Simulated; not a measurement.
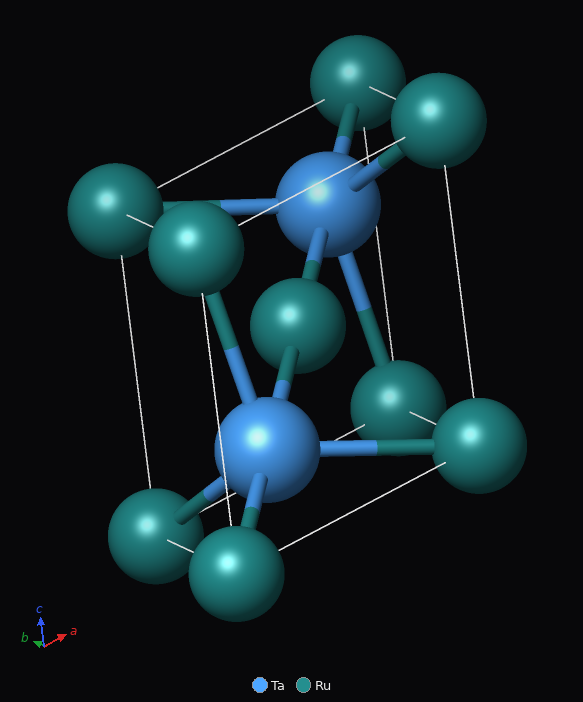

Figure: ball-and-stick view slightly off an axis. The frame is the simulation cell; atoms at its boundary are shown with their periodic copies.

Input used:
```yaml
crystal:
  lattice:
    - [-3.139806798, 0.0, -3.139806798]
    - [0.0, -3.139806798, -3.139806798]
    - [-3.139806798, -3.139806798, 0.0]
  atoms:
    - { symbol: Ta, position: [0.25, 0.25, 0.25] }
    - { symbol: Ta, position: [0.75, 0.75, 0.75] }
    - { symbol: Ru, position: [-0.0027582124, -0.0027582124, -0.0027582124] }
    - { symbol: Ru, position: [0.5027582124, 0.5027582124, 0.5027582124] }
basis:
  ecutwfc: 420
kpoints:
  mp_grid: { grid: [16, 16, 16] }
hamiltonian:
  xc: pbesol
scf:
  occupations: { method: gaussian, width: 0.15 }
output:
  forces: true
  stress: true
  eigenvalues: true
  write_density: true
  write_potential: true
  elf: true
  volumetric_format: npy
```
Run as:
```sh
dft run input.yaml --threads 2 --pin off --max-ram 5120MiB --backend cpu --events-out ev --progress --plain --runs-dir out
```

Level of theory and settings: DFT PBEsol, scalar-relativistic, plane waves, PAW, plane-wave cutoff 420 eV, k-grid 16×16×16, Gaussian smearing of 0.15 eV, no spin polarisation.

**Does it come out as a metal, or with a gap?**

No gap: in this calculation bands cross the Fermi level.

**Would the cell expand or shrink if it could?**

The computed pressure is 0.2 GPa (compressed: it would expand).

It derives from a structure as deposited in the Crystallography Open Database. The cell was then strained or its atoms displaced on purpose. A calculation with the program used it as input.

Timing: the PBEsol single point behind this (4 atoms in its input) needed 19 s of wall time on 2 threads of AMD EPYC 7R43 (Zen 3), with a peak memory of 0.87 GiB. The host was shared, so the time is rough. The program was a development build.
